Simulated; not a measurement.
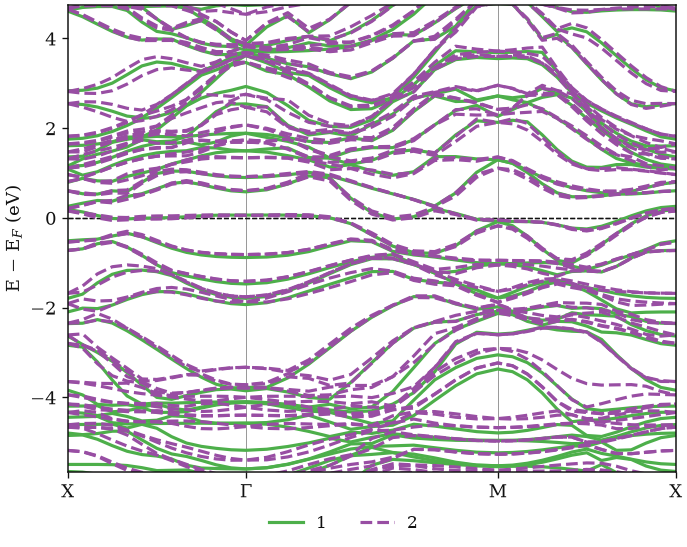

Band structures of a (001) slab cut from Hf₂Au (I4/mmm), ended by Au above and Hf below, 6 atoms in the cell, by two methods on the same cell. Each is counted from its own Fermi level.

### Which curve is which? The methods: PBE, PBE+SOC.

1 is PBE; 2 is PBE+SOC. PBE gives a metal and PBE+SOC gives a metal. Spin-orbit coupling splits levels that are degenerate without it.

Settings. PBE: DFT PBE, scalar-relativistic, plane waves, PAW, no spin polarisation, 11×11×1 k mesh, 420 eV cutoff, Gaussian smearing of 0.1 eV. PBE+SOC: DFT PBE, spin-orbit coupling, plane waves, PAW, 11×11×1 k mesh, 420 eV cutoff, Gaussian smearing of 0.1 eV.

Run times: of two timed runs behind this (inputs of 6 atoms), the shorter took 1.9 min of wall time and the longer 17 min, on 2 threads of Arm Neoverse V1. The hosts were shared, and the program was a development build.
